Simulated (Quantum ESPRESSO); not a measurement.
Electronic-structure run of Bi₂Se₃

System: Bi₂Se₃ (R-3m, 5 atoms in the cell).
Method: Kohn-Sham DFT of a periodic cell, r2SCAN, SG15 PBE 1.2 (Quantum ESPRESSO 7.5).

The structure derives from an entry of the Crystallography Open Database. The run did not end well.

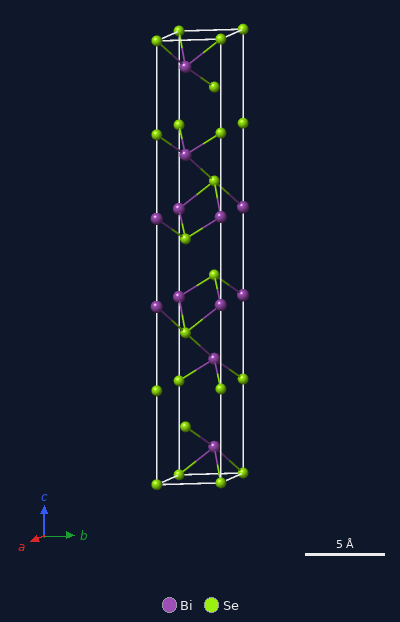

Fig. 1: The structure (ball-and-stick view of the cell 3 times as large as that of the calculation, set on its symmetry axes, seen slightly off an axis). An atom can appear more than once, as a periodic image. Near neighbours in the periodic cell (some may lie outside the picture): Bi has 6 Se at 2.85 to 3.07 Å; Se has 3 Bi at 2.85 Å; Se has 6 Bi at 3.07 Å.

**Input**
```
&CONTROL
  calculation = 'scf'
  prefix = 'pwscf'
  outdir = './tmp'
  pseudo_dir = './pseudo'
  tprnfor = .true.
  tstress = .true.
  disk_io = 'low'
/
&SYSTEM
  ibrav = 0
  celldm(1) = 8
  nat = 5
  ntyp = 2
  ecutwfc = 70
  nbnd = 33
  input_dft = 'r2scan'
  occupations = 'smearing'
  smearing = 'fd'
  degauss = 0.00367493
  nosym = .true.
/
&ELECTRONS
  conv_thr = 1d-08
  electron_maxstep = 120
  mixing_beta = 0.5
/
ATOMIC_SPECIES
Bi   208.9804 Bi_ONCV_PBE-1.2.upf
Se    78.9710 Se_ONCV_PBE-1.2.upf
CELL_PARAMETERS alat
  0.4893209583953   0.2825095870434   2.2547582210248
 -0.4893209583953   0.2825095870434   2.2547582210248
  0.0000000000000  -0.5650191741105   2.2547582210248
ATOMIC_POSITIONS crystal
Bi     0.5992000000    0.5992000000    0.5992000000
Bi     0.4008000000    0.4008000000    0.4008000000
Se     0.7883000000    0.7883000000    0.7883000000
Se     0.2117000000    0.2117000000    0.2117000000
Se     0.0000000000    0.0000000000    0.0000000000
K_POINTS automatic
4 4 4 0 0 0
```

Run as:
```bash
OMP_NUM_THREADS=1 mpirun -n 4 pw.x -nk 2 -in pw.in > pw.out
```

**The program's output**
```
This program is part of the open-source Quantum ESPRESSO suite
     for quantum simulation of materials; please cite
         "P. Giannozzi et al., J. Phys.:Condens. Matter 21 395502 (2009);
         "P. Giannozzi et al., J. Phys.:Condens. Matter 29 465901 (2017);
         "P. Giannozzi et al., J. Chem. Phys. 152 154105 (2020);
          URL
     in publications or presentations arising from this work. More details at

     IMPORTANT: XC functional enforced from input :
     Exchange-correlation= R2SCAN
                           (   0   0   0   0   0 497 498)
     Any further DFT definition will be discarded
     Please, verify this is what you really want

     K-points division:     npool     =       2
     Subspace diagonalization in iterative solution of the eigenvalue problem:
     a serial algorithm will be used

     --------------------
     sticks:   dense  smooth     PW     G-vecs:    dense   smooth      PW
     Min        1584    1584    467                37866    37866    6056
     Max        1585    1585    468                37867    37867    6057
     Sum        3169    3169    935                75733    75733   12113

     Using Slab Decomposition

     bravais-lattice index     =            0
     lattice parameter (alat)  =       8.0000  a.u.
     unit-cell volume          =     957.5208 (a.u.)^3
     number of atoms/cell      =            5
     number of atomic types    =            2
     number of electrons       =        48.00
     number of Kohn-Sham states=           33
     kinetic-energy cutoff     =      70.0000  Ry
     charge density cutoff     =     280.0000  Ry
     scf convergence threshold =      1.0E-08
     mixing beta               =       0.5000
     number of iterations used =            8  plain     mixing
     Exchange-correlation= R2SCAN
                           (   0   0   0   0   0 497 498)

     celldm(1)=   8.000000  celldm(2)=   0.000000  celldm(3)=   0.000000
     celldm(4)=   0.000000  celldm(5)=   0.000000  celldm(6)=   0.000000

     crystal axes: (cart. coord. in units of alat)
               a(1) = (   0.489321   0.282510   2.254758 )
               a(2) = (  -0.489321   0.282510   2.254758 )
               a(3) = (   0.000000  -0.565019   2.254758 )

     reciprocal axes: (cart. coord. in units 2 pi/alat)
               b(1) = (  1.021824  0.589950  0.147836 )
               b(2) = ( -1.021824  0.589950  0.147836 )
               b(3) = ( -0.000000 -1.179901  0.147836 )

     PseudoPot. # 1 for Bi read from file:
     Bi_ONCV_PBE-1.2.upf
     Pseudo is Norm-conserving, Zval = 15.0
     Generated using ONCVPSP code by D. R. Hamann
     Using radial grid of  602 points,  8 beta functions with:
                l(1) =   0
                l(2) =   0
                l(3) =   1
                l(4) =   1
                l(5) =   2
                l(6) =   2
                l(7) =   3
                l(8) =   3

     PseudoPot. # 2 for Se read from file:
     Se_ONCV_PBE-1.2.upf
     Pseudo is Norm-conserving, Zval =  6.0
     Generated using ONCVPSP code by D. R. Hamann
     Using radial grid of  602 points,  6 beta functions with:
                l(1) =   0
                l(2) =   0
                l(3) =   1
                l(4) =   1
                l(5) =   2
                l(6) =   2

     atomic species   valence    mass     pseudopotential
     Bi               15.00   208.98040     Bi( 1.00)
     Se                6.00    78.97100     Se( 1.00)

     No symmetry found

   Cartesian axes

     site n.     atom                  positions (alat units)
         1        Bi     tau(   1) = (   0.0000000  -0.0000000   4.0531534  )
         2        Bi     tau(   2) = (   0.0000000  -0.0000000   2.7111213  )
         3        Se     tau(   3) = (   0.0000000  -0.0000000   5.3322777  )
         4        Se     tau(   4) = (  -0.0000000  -0.0000000   1.4319969  )
         5        Se     tau(   5) = (   0.0000000   0.0000000   0.0000000  )

     number of k points=    36  Fermi-Dirac smearing, width (Ry)=  0.0037
                       cart. coord. in units 2pi/alat
        k(    1) = (   0.0000000   0.0000000   0.0000000), wk =   0.0312500
        k(    2) = (  -0.0000000  -0.2949752   0.0369589), wk =   0.0625000
        k(    3) = (   0.0000000   0.5899505  -0.0739178), wk =   0.0312500
        k(    4) = (  -0.2554561   0.1474876   0.0369589), wk =   0.0625000
        k(    5) = (  -0.2554561  -0.1474876   0.0739178), wk =   0.0625000
        k(    6) = (  -0.2554561   0.7374381  -0.0369589), wk =   0.0625000
        k(    7) = (  -0.2554561   0.4424629   0.0000000), wk =   0.0625000
        k(    8) = (   0.5109121  -0.2949752  -0.0739178), wk =   0.0312500
        k(    9) = (   0.5109121  -0.5899505  -0.0369589), wk =   0.0625000
        k(   10) = (   0.5109121   0.2949752  -0.1478355), wk =   0.0312500
        k(   11) = (   0.2554561   0.1474876   0.0369589), wk =   0.0625000
        k(   12) = (   0.2554561  -0.1474876   0.0739178), wk =   0.0625000
        k(   13) = (   0.2554561   0.7374381  -0.0369589), wk =   0.0625000
        k(   14) = (   0.2554561   0.4424629   0.0000000), wk =   0.0625000
        k(   15) = (   0.0000000   0.2949752   0.0739178), wk =   0.0625000
        k(   16) = (  -0.0000000   0.0000000   0.1108766), wk =   0.0625000
        k(   17) = (   0.0000000   0.8849257   0.0000000), wk =   0.0625000
        k(   18) = (   0.0000000   0.5899505   0.0369589), wk =   0.0625000
        k(   19) = (   0.7663682  -0.1474876  -0.0369589), wk =   0.0625000
        k(   20) = (   0.7663682  -0.4424629  -0.0000000), wk =   0.0625000
        k(   21) = (   0.7663682   0.4424629  -0.1108766), wk =   0.0625000
        k(   22) = (   0.7663682   0.1474876  -0.0739178), wk =   0.0625000
        k(   23) = (   0.5109121   0.0000000   0.0000000), wk =   0.0625000
        k(   24) = (   0.5109121  -0.2949752   0.0369589), wk =   0.0625000
        k(   25) = (   0.5109121   0.5899505  -0.0739178), wk =   0.0625000
        k(   26) = (   0.5109121   0.2949752  -0.0369589), wk =   0.0625000
        k(   27) = (  -0.5109121  -0.2949752  -0.0739178), wk =   0.0312500
        k(   28) = (  -0.5109121  -0.5899505  -0.0369589), wk =   0.0625000
        k(   29) = (  -0.5109121   0.2949752  -0.1478355), wk =   0.0312500
        k(   30) = (  -0.7663682  -0.1474876  -0.0369589), wk =   0.0625000
        k(   31) = (  -0.7663682  -0.4424629  -0.0000000), wk =   0.0625000
        k(   32) = (  -0.7663682   0.4424629  -0.1108766), wk =   0.0625000
        k(   33) = (  -0.7663682   0.1474876  -0.0739178), wk =   0.0625000
        k(   34) = (   0.0000000  -0.5899505  -0.1478355), wk =   0.0312500
        k(   35) = (  -0.0000000  -0.8849257  -0.1108766), wk =   0.0625000
        k(   36) = (   0.0000000   0.0000000  -0.2217533), wk =   0.0312500

     Dense  grid:    75733 G-vectors     FFT dimensions: ( 100, 100, 100)

     WARNING: libxc functional with ID  497 depends
      on external parameters: check the user_guide of
      QE if you need to modify them or to check their
      default values.

     WARNING: libxc functional with ID  498 depends
      on external parameters: check the user_guide of
      QE if you need to modify them or to check their
      default values.

     Initial potential from superposition of free atoms

     starting charge      47.7938, renormalised to      48.0000
     Starting wfcs are random

     Self-consistent Calculation

     iteration #  1     ecut=    70.00 Ry     beta= 0.50
     Davidson diagonalization with overlap
     ethr =  1.00E-02,  avg # of iterations =  9.6

     total energy              =    -327.03149993 Ry
     estimated scf accuracy    <      31.03970585 Ry

     iteration #  2     ecut=    70.00 Ry     beta= 0.50
     Davidson diagonalization with overlap
     ethr =  1.00E-02,  avg # of iterations =  1.0

     total energy              =    -326.79825627 Ry
     estimated scf accuracy    <      10.49420186 Ry

     iteration #  3     ecut=    70.00 Ry     beta= 0.50
     Davidson diagonalization with overlap
     ethr =  1.00E-02,  avg # of iterations =  2.7

     total energy              =    -324.52954609 Ry
     estimated scf accuracy    <      23.96351657 Ry

     iteration #  4     ecut=    70.00 Ry     beta= 0.50
     Davidson diagonalization with overlap
     ethr =  1.00E-02,  avg # of iterations =  2.0

     total energy              =    -327.31102268 Ry
     estimated scf accuracy    <       0.38685127 Ry

     iteration #  5     ecut=    70.00 Ry     beta= 0.50
     Davidson diagonalization with overlap
     ethr =  8.06E-04,  avg # of iterations =  2.8

     total energy              =    -327.34513750 Ry
     estimated scf accuracy    <       0.03288965 Ry

     iteration #  6     ecut=    70.00 Ry     beta= 0.50
     Davidson diagonalization with overlap
     ethr =  6.85E-05,  avg # of iterations =  5.2

     total energy              =    -327.34747009 Ry
     estimated scf accuracy    <       0.00389414 Ry

     iteration #  7     ecut=    70.00 Ry     beta= 0.50
     Davidson diagonalization with overlap
     ethr =  8.11E-06,  avg # of iterations =  3.1

     total energy              =    -327.34781246 Ry
     estimated scf accuracy    <       0.00058544 Ry

     iteration #  8     ecut=    70.00 Ry     beta= 0.50
     Davidson diagonalization with overlap
     ethr =  1.22E-06,  avg # of iterations =  3.2

     total energy              =    -327.34785139 Ry
     estimated scf accuracy    <       0.00027433 Ry

     iteration #  9     ecut=    70.00 Ry     beta= 0.50
     Davidson diagonalization with overlap
     ethr =  5.72E-07,  avg # of iterations =  2.0

     total energy              =    -327.34790252 Ry
     estimated scf accuracy    <       0.00002935 Ry

     iteration # 10     ecut=    70.00 Ry     beta= 0.50
     Davidson diagonalization with overlap
     ethr =  6.11E-08,  avg # of iterations =  1.4

     total energy              =    -327.34790771 Ry
     estimated scf accuracy    <       0.00000397 Ry

     iteration # 11     ecut=    70.00 Ry     beta= 0.50
     Davidson diagonalization with overlap
     ethr =  8.27E-09,  avg # of iterations =  2.0

     total energy              =    -327.34790830 Ry
     estimated scf accuracy    <       0.00000020 Ry

     iteration # 12     ecut=    70.00 Ry     beta= 0.50
     Davidson diagonalization with overlap
     ethr =  4.17E-10,  avg # of iterations =  2.0
```

**Outcome**

- outcome: stopped at the time limit
- space group (tolerance 0.01 Å): R-3m (166)
- hardware: 4 threads of Intel Xeon @ 2.50GHz (Skylake/Cascade Lake), 16 GiB of memory available, shared host
- wall time: 25 min
- peak memory: 0.2 GiB

**What went wrong**

The run was cut off by its time limit, so the output is incomplete. Further notes kept with the run: potentials made for another functional. Points of doubt noted for this run: coarse mesh; potentials made for another functional.
